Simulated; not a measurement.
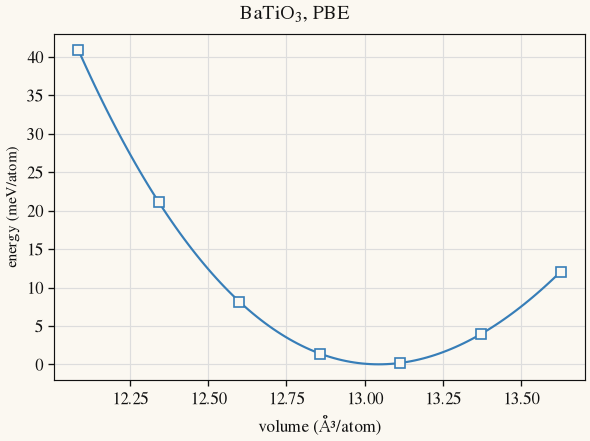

The plot gives the computed energy against volume for BaTiO₃, space group P4mm (No. 99).

Structure:
```xyz
5
Lattice="3.9998 0.0000 0.0000 0.0000 3.9998 0.0000 0.0000 0.0000 4.0180" Properties=species:S:1:pos:R:3 pbc="T T T"
Ba    0.0000    0.0000    0.0000
Ti    1.9999    1.9999    1.9688
O     0.0000    1.9999    2.0773
O     1.9999    0.0000    2.0773
O     1.9999    1.9999    0.0763
```

Calculation: plane-wave DFT, no spin polarisation; energies at scaled volumes of the given cell, shape and fractions fixed, counted from the fit's minimum, third-order Birch-Murnaghan fit. Level: PBE.

k mesh 7×7×7; occupations Fermi–Dirac; smearing width 0.05 eV; potentials built-in PAW earlier set; wave cutoff 930 eV; density cutoff 4650 eV.

From this curve and the settings, what does the calculation give for the pressure at the same points?

The pressure falls from 14.63 GPa at volume 12.08 Å³/atom to −6.38 GPa at 13.63 Å³/atom, and changes sign near 13.05 Å³/atom.

| volume (Å³/atom) | pressure (GPa) |
| --- | --- |
| 12.08 | 14.63 |
| 12.34 | 10.11 |
| 12.60 | 6.06 |
| 12.86 | 2.43 |
| 13.11 | −0.83 |
| 13.37 | −3.75 |
| 13.63 | −6.38 |

Caveats: the atomic fractions, and in a volume scan the shape, are frozen while scaling, which makes layered, chain and framework solids too stiff.

Timing: a run of the PBE equation of state behind this (5 atoms in its input) took 36 s on 2 threads of AMD EPYC 9R45 (Zen 5). The host was shared with other jobs. The program was a development build.
